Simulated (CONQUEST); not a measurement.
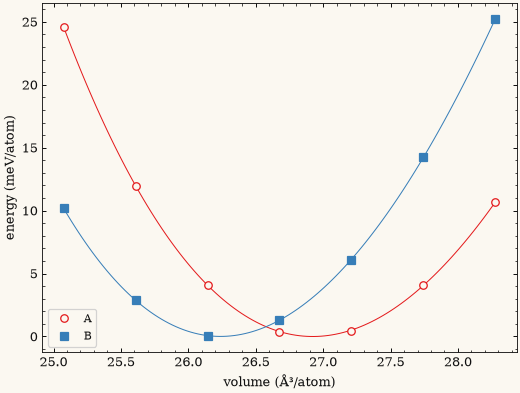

The figure shows the energy against volume, with one curve for each functional, for SnSe (space group Pnma). The labels are replaced by letters. In alphabetical order the cases are: LDA; PBEsol.

Method: DFT in numerical atomic orbitals with pseudopotentials, no spin polarisation; energies at scaled volumes of the given cell, shape and fractions fixed, counted from the fit's minimum, third-order Birch-Murnaghan fit (CONQUEST 1.3). All runs: no spin polarisation.

- k mesh: 6×6×3
- occupations: Fermi–Dirac
- smearing width: 0.05 eV

Which letter stands for which functional?

Answer. A: PBEsol; B: LDA.

Caveats: shape and atomic fractions are frozen while scaling, which makes layered, chain and framework solids too stiff.

Cost: of two timed runs behind this, the shorter needed 8.5 min of wall time and the longer 9.4 min, on one thread of Intel Xeon 6975P-C (Granite Rapids) or Intel Xeon Platinum 8488C (Sapphire Rapids). The hosts were shared, so the times are rough.
